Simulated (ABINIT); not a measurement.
Optical-spectrum calculation of Na2Cl (part 2 of 2)

The same run, continued: Na2Cl (R-3m, 3 atoms in the cell); Kohn-Sham DFT of a periodic cell, LDA-PZ, PseudoDojo NC SR LDA v0.4.1 standard, no spin polarisation (ABINIT 10.8.3); cutoff 1088.46 eV, 8×8×8 k-mesh, fermi-dirac of 0.05 eV. The structure derives from a Materials Project entry.

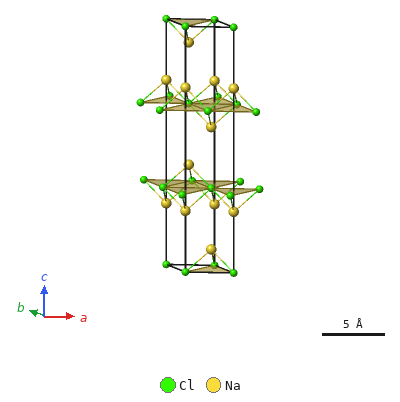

The structure (polyhedral view of the cell 3 times as large as that of the calculation, set on its symmetry axes, seen slightly off an axis; polyhedra are completed across the faces of the cell). An atom can appear more than once, as a periodic image.

Log, continued
```
 cartesian forces (hartree/bohr) at end:
    1     -0.00000000000000    -0.00000000000000    -0.00000000000000
    2      0.00000000000000    -0.00000000000000     0.00200457286300
    3     -0.00000000000000     0.00000000000000    -0.00200457286300
 frms,max,avg= 9.4496471E-04 2.0045729E-03   0.000E+00  0.000E+00  0.000E+00 h/b

 cartesian forces (eV/Angstrom) at end:
    1     -0.00000000000000    -0.00000000000000    -0.00000000000000
    2      0.00000000000000    -0.00000000000000     0.10307928109237
    3     -0.00000000000000     0.00000000000000    -0.10307928109237
 frms,max,avg= 4.8592039E-02 1.0307928E-01   0.000E+00  0.000E+00  0.000E+00 e/A
 length scales=  1.000000000000  1.000000000000  1.000000000000 bohr
              =  0.529177210544  0.529177210544  0.529177210544 angstroms
 Fermi (or HOMO) energy (hartree) =   0.06201   Average Vxc (hartree)=  -0.27374
 Eigenvalues (hartree) for nkpt=  65  k points:
 kpt#   1, nband= 17, wtk=  0.00195, kpt=  0.0000  0.0000  0.0000 (reduced coord)
  -1.87258   -1.87256   -0.86213   -0.86207   -0.86207   -0.86201   -0.86201   -0.86137
  -0.54957   -0.13996   -0.09427   -0.09427   -0.01092    0.15037    0.16603    0.31748
   0.31748
      occupation numbers for kpt#   1
   2.00000    2.00000    2.00000    2.00000    2.00000    2.00000    2.00000    2.00000
   2.00000    2.00000    2.00000    2.00000    2.00000    0.00000    0.00000    0.00000
   0.00000
 prteigrs : prtvol=0 or 1, do not print more k-points.

--- !EnergyTerms
iteration_state     : {dtset: 1, }
comment             : Components of total free energy in Hartree
kinetic             :  6.10052875029549E+01
hartree             :  4.43774867175790E+01
xc                  : -1.77859892074453E+01
Ewald energy        : -4.85335883961634E+01
psp_core            :  1.13458198274183E+00
local_psp           : -1.20499679236147E+02
non_local_psp       : -2.74407442138708E+01
internal            : -1.07742644850351E+02
'-kT*entropy'       : -2.42258516809632E-04
total_energy        : -1.07742887108867E+02
total_energy_eV     : -2.93183331637652E+03
band_energy         : -1.96354903179631E+01
...

 Cartesian components of stress tensor (hartree/bohr^3)
  sigma(1 1)=  5.94319237E-05  sigma(3 2)=  0.00000000E+00
  sigma(2 2)=  5.94319236E-05  sigma(3 1)=  0.00000000E+00
  sigma(3 3)=  5.99001366E-05  sigma(2 1)=  0.00000000E+00

-Cartesian components of stress tensor (GPa)         [Pressure= -1.7531E+00 GPa]
- sigma(1 1)=  1.74854756E+00  sigma(3 2)=  0.00000000E+00
- sigma(2 2)=  1.74854756E+00  sigma(3 1)=  0.00000000E+00
- sigma(3 3)=  1.76232286E+00  sigma(2 1)=  0.00000000E+00

================================================================================
== DATASET  2 ==================================================================

--- !DatasetInfo
iteration_state: {dtset: 2, }
dimensions: {natom: 3, nkpt: 65, mband: 22, nsppol: 1, nspinor: 1, nspden: 1, mpw: 7395, }
cutoff_energies: {ecut:  40.0, pawecutdg:  -1.0, }
electrons: {nelect:   2.50000000E+01, charge:   0.00000000E+00, occopt:   3.00000000E+00, tsmear:   1.83746611E-03, }
meta: {optdriver: 0, ionmov: 0, optcell: 0, iscf: -3, paral_kgb: 0, }
...

 mkfilename : getden/=0, take file _DEN from output of DATASET   1.

 Exchange-correlation functional for the present dataset will be:
  LDA: Perdew-Zunger-Ceperley-Alder - ixc=2
  J.P.Perdew and A.Zunger, PRB 23, 5048 (1981)

 Real(R)+Recip(G) space primitive vectors, cartesian coordinates (Bohr,Bohr^-1):
 R(1)=  3.7178230  2.1464861 12.7161138  G(1)=  0.1344873  0.0776463  0.0262135
 R(2)= -3.7178230  2.1464861 12.7161138  G(2)= -0.1344873  0.0776463  0.0262135
 R(3)=  0.0000000 -4.2929722 12.7161138  G(3)=  0.0000000 -0.1552926  0.0262135
 Unit cell volume ucvol=  6.0886701E+02 bohr^3
 Angles (23,13,12)=  3.21637608E+01  3.21637608E+01  3.21637608E+01 degrees

 getcut: wavevector=  0.0000  0.0000  0.0000  ngfft=  80  80  80
         ecut(hartree)=     40.000   => boxcut(ratio)=   2.09371
--------------------------------------------------------------------------------

================================================================================

--- !BeginCycle
iteration_state: {dtset: 2, }
solver: {iscf: -3, nstep: 120, nline: 4, wfoptalg: 0, }
tolerances: {tolwfr: 1.00E-12, }
...

     iter   Etot(hartree)      deltaE(h)  residm     vres2
 Non-SCF case, kpt    1 (  0.00000  0.00000  0.00000), residuals and eigenvalues=
  2.10E-13  1.93E-13  3.35E-13  7.44E-13  9.10E-13  4.35E-13  3.60E-13  8.14E-13
  4.21E-13  1.87E-13  8.95E-13  4.73E-13  4.12E-13  7.10E-13  4.41E-13  8.24E-13
  6.55E-13  4.88E-13  1.54E-11  8.64E-11  2.55E-07  3.34E-06
 -1.8726E+00 -1.8726E+00 -8.6213E-01 -8.6207E-01 -8.6207E-01 -8.6201E-01
 -8.6201E-01 -8.6137E-01 -5.4957E-01 -1.3996E-01 -9.4269E-02 -9.4269E-02
 -1.0919E-02  1.5037E-01  1.6603E-01  3.1748E-01  3.1748E-01  3.2539E-01
  3.6838E-01  3.6838E-01  4.2960E-01  4.2960E-01
 prteigrs : prtvol=0 or 1, do not print more k-points.

--- !ResultsGS
iteration_state: {dtset: 2, }
comment   : Summary of ground state results
lattice_vectors:
- [  3.7178230,   2.1464861,  12.7161138, ]
- [ -3.7178230,   2.1464861,  12.7161138, ]
- [  0.0000000,  -4.2929722,  12.7161138, ]
lattice_lengths: [  13.42122,   13.42122,   13.42122, ]
lattice_angles: [ 32.164,  32.164,  32.164, ] # degrees, (23, 13, 12)
lattice_volume:   6.0886701E+02
convergence: {deltae:  0.000E+00, res2:  0.000E+00, residm:  9.991E-13, diffor:  0.000E+00, }
etotal    :  -1.07742887E+02
entropy   :   0.00000000E+00
fermie    :   6.20104699E-02
cartesian_stress_tensor: null
pressure_GPa: null
xred      :
- [  0.0000E+00,   0.0000E+00,   0.0000E+00, Cl]
- [  2.4893E-01,   2.4893E-01,   2.4893E-01, Na]
- [  7.5107E-01,   7.5107E-01,   7.5107E-01, Na]
cartesian_forces: null
force_length_stats: {min: null, max: null, mean: null, }
...

 Integrated electronic density in atomic spheres:
 ------------------------------------------------
 Atom  Sphere_radius  Integrated_density
    1        2.00000          5.05083887
    2        2.00000          7.93204515
    3        2.00000          7.93204515
================================================================================

 ----iterations are completed or convergence reached----

 Mean square residual over all n,k,spin=   49.770E-14; max=  99.914E-14
 reduced coordinates (array xred) for    3 atoms
       0.000000000000      0.000000000000      0.000000000000
       0.248926000000      0.248926000000      0.248926000000
       0.751074000000      0.751074000000      0.751074000000

 cartesian coordinates (angstrom) at end:
    1      0.00000000000000     0.00000000000000     0.00000000000000
    2      0.00000000000000    -0.00000000000000     5.02512712018736
    3      0.00000000000000    -0.00000000000000    15.16210571281264
 length scales=  1.000000000000  1.000000000000  1.000000000000 bohr
              =  0.529177210544  0.529177210544  0.529177210544 angstroms
 Eigenvalues (hartree) for nkpt=  65  k points:
 kpt#   1, nband= 22, wtk=  0.00195, kpt=  0.0000  0.0000  0.0000 (reduced coord)
  -1.87258   -1.87256   -0.86213   -0.86207   -0.86207   -0.86201   -0.86201   -0.86137
  -0.54957   -0.13996   -0.09427   -0.09427   -0.01092    0.15037    0.16603    0.31748
   0.31748    0.32539    0.36838    0.36838    0.42960    0.42960
      occupation numbers for kpt#   1
   2.00000    2.00000    2.00000    2.00000    2.00000    2.00000    2.00000    2.00000
   2.00000    2.00000    2.00000    2.00000    2.00000    0.00000    0.00000    0.00000
   0.00000    0.00000    0.00000    0.00000    0.00000    0.00000
 prteigrs : prtvol=0 or 1, do not print more k-points.

--- !EnergyTerms
iteration_state     : {dtset: 2, }
comment             : Components of total free energy in Hartree
kinetic             :  6.10052887501884E+01
hartree             :  4.43774867175790E+01
xc                  : -1.77859892074453E+01
Ewald energy        : -4.85335883961634E+01
psp_core            :  1.13458198274183E+00
local_psp           : -1.20499679236147E+02
non_local_psp       : -2.74407450431197E+01
internal            : -1.07742644432366E+02
'-kT*entropy'       : -2.42258516791189E-04
total_energy        : -1.07742886690883E+02
...

--- !EnergyTermsDC
iteration_state     : {dtset: 2, }
comment             : '"Double-counting" decomposition of free energy'
band_energy         : -1.96354903176884E+01
Ewald energy        : -4.85335883961634E+01
psp_core            :  1.13458198274183E+00
xc_dc               : -4.07081481192449E+01
internal            : -1.07742644850355E+02
'-kT*entropy'       : -2.42258516791189E-04
total_energy_dc     : -1.07742887108872E+02
...

================================================================================
== DATASET  3 ==================================================================

--- !DatasetInfo
iteration_state: {dtset: 3, }
dimensions: {natom: 3, nkpt: 65, mband: 18, nsppol: 1, nspinor: 1, nspden: 1, mpw: 7395, }
cutoff_energies: {ecut:  40.0, pawecutdg:  -1.0, }
electrons: {nelect:   2.50000000E+01, charge:   0.00000000E+00, occopt:   3.00000000E+00, tsmear:   1.83746611E-03, }
meta: {optdriver: 8, wfk_task: 7, }
...

 mkfilename : getwfk/=0, take file _WFK from output of DATASET   2.

 Exchange-correlation functional for the present dataset will be:
  LDA: Perdew-Zunger-Ceperley-Alder - ixc=2
  J.P.Perdew and A.Zunger, PRB 23, 5048 (1981)

--------------------------------------------------------------------------------

 Computation of velocity matrix elements (DDK)

 Parameters extracted from the Abinit header:
    ecut:     40.0
    nkpt:    512
    mband:   22
    nsppol:  1
    nspinor: 1
    useylm:  0
    inclvkb: 2
    bmin: 1, bmax: 22
    Computing diagonal and off-diagonal matrix elements
    Between band index bmin: 1, bmax: 22

== END DATASET(S) ==============================================================
================================================================================

 -outvars: echo values of variables after computation  --------
            acell      1.0000000000E+00  1.0000000000E+00  1.0000000000E+00 Bohr
           etotal1    -1.0774288711E+02
           etotal2    -1.0774288711E+02
           etotal3     0.0000000000E+00
            fcart1    -3.1106438481E-19 -2.8912057933E-19 -1.4456028966E-19
                       3.6902794983E-19 -7.6006094334E-19  2.0045728630E-03
                      -5.7963565018E-20  1.0491815227E-18 -2.0045728630E-03
            fcart3     0.0000000000E+00  0.0000000000E+00  0.0000000000E+00
                       0.0000000000E+00  0.0000000000E+00  0.0000000000E+00
                       0.0000000000E+00  0.0000000000E+00  0.0000000000E+00
            rprim      3.7178229774E+00  2.1464860968E+00  1.2716113765E+01
                      -3.7178229774E+00  2.1464860968E+00  1.2716113765E+01
                       0.0000000000E+00 -4.2929721937E+00  1.2716113765E+01
           strten1     5.9431923657E-05  5.9431923624E-05  5.9900136644E-05
                       0.0000000000E+00  0.0000000000E+00  0.0000000000E+00
           strten3     0.0000000000E+00  0.0000000000E+00  0.0000000000E+00
                       0.0000000000E+00  0.0000000000E+00  0.0000000000E+00
           xangst      0.0000000000E+00  0.0000000000E+00  0.0000000000E+00
                       1.8409216731E-17 -2.1348302902E-17  5.0251271202E+00
                       5.6919288949E-17 -2.7670712241E-16  1.5162105713E+01
             xred      0.0000000000E+00  0.0000000000E+00  0.0000000000E+00
                       2.4892600000E-01  2.4892600000E-01  2.4892600000E-01
                       7.5107400000E-01  7.5107400000E-01  7.5107400000E-01
 Calculation completed.
```

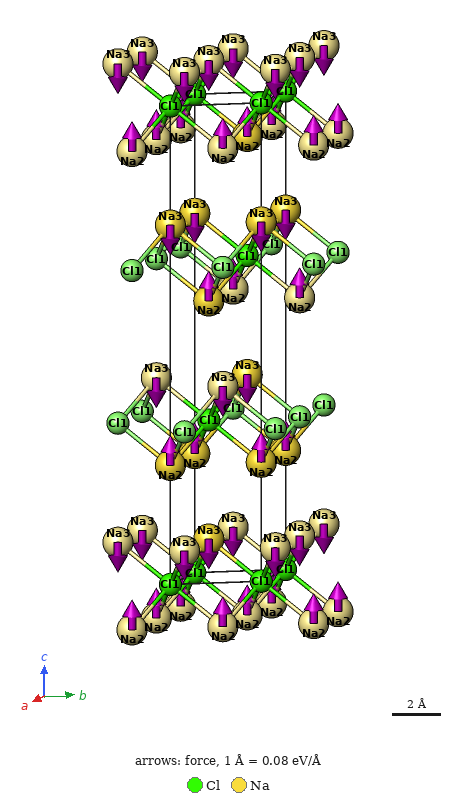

Forces on the atoms as pink arrows (ball-and-stick view of the cell 3 times as large as that of the calculation, set on its symmetry axes, seen slightly off an axis; neighbours outside the cell are drawn fainter; atoms are numbered from 1 in the order of the input). The largest act on Na2, Na3 (0.10 eV/Å). The geometry is not a stationary point of this energy.

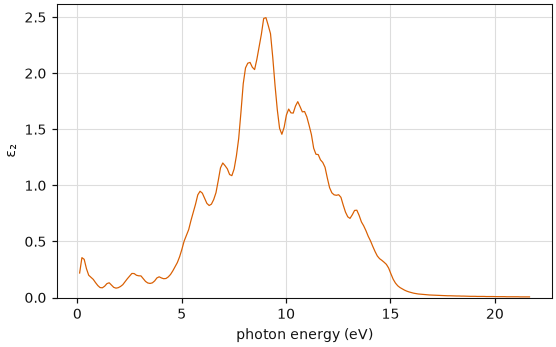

Imaginary part of the dielectric function (first component that the program prints). The highest peak, 2.5, lies at 9.03 eV.

This output came from the following input.

Input file
```
# Datasets
ndtset 3

# Pseudopotentials
pp_dirpath "./"
pseudos "Cl.upf, Na.upf"

# Structure
structure "poscar:POSCAR"
natom 3

# Plane-wave basis
ecut 1088.455450 eV

# k points
ngkpt 8 8 8
nshiftk 1
shiftk 0.0 0.0 0.0
istwfk *1

# Exchange and correlation
ixc 2

# Bands and occupations
occopt 3
tsmear 0.05 eV

# SCF cycle
nstep 80

# Output
iomode 3
prteig 0
prtebands 0

# Dataset 1: ground state
nband1 17
tolvrs1 1.0e-12
prtden1 1
prtwf1 0
kptopt1 1

# Dataset 2: empty bands at fixed density
iscf2 -3
getden2 1
nband2 22
nbdbuf2 4
tolwfr2 1.0e-12
nstep2 120
prtden2 0
kptopt2 1

# Dataset 3: wave functions and velocity matrix elements in the full zone
optdriver3 8
wfk_task3 "wfk_optics_fullbz"
getwfk3 2
nband3 18
kptopt3 1
prtevk3 1
inclvkb3 2
```

File POSCAR
```
Na2Cl
1.0
    1.9673871925      1.1358715252      6.7290776110
   -1.9673871925      1.1358715252      6.7290776110
    0.0000000000     -2.2717430504      6.7290776110
Cl Na
1 2
Direct
    0.0000000000      0.0000000000      0.0000000000  Cl
    0.2489260000      0.2489260000      0.2489260000  Na
    0.7510740000      0.7510740000      0.7510740000  Na
```

File optic.abi
```
&FILES
 ddkfile_1 = 'runo_DS3_1_EVK.nc',
 ddkfile_2 = 'runo_DS3_2_EVK.nc',
 ddkfile_3 = 'runo_DS3_3_EVK.nc',
 wfkfile = 'runo_DS3_WFK.nc'
/
&PARAMETERS
 broadening = 0.007350,
 domega = 0.002,
 maxomega = 0.8,
 scissor = 0.000000,
 tolerance = 0.002
/
&COMPUTATIONS
 num_lin_comp = 2,
 lin_comp = 11,33,
 num_nonlin_comp = 0
/
```

Command:
```bash
abinit run.abi > log 2>&1
optic optic.abi > optic.log 2>&1
```

Results in brief

| quantity | value |
| --- | --- |
| outcome | converged |
| space group (tolerance 0.01 Å) | R-3m (166) |
| electrons treated | 25 |
| free energy | −2931.8333 eV |
| Fermi energy | 1.687 eV |
| gap on the k-point mesh | none (metallic) |
| pressure | −1.75 GPa |
| largest force (length of the vector) | 0.103 eV/Å |
| hardware | 1 thread of AMD EPYC (Zen 5), 32 GiB of memory available, shared host |
| wall time | 15 min |
| peak memory | 1.4 GiB |

Remarks

Points of doubt noted for this run: no intraband term. The cell holds an odd number of electrons but the run has no spin polarisation.
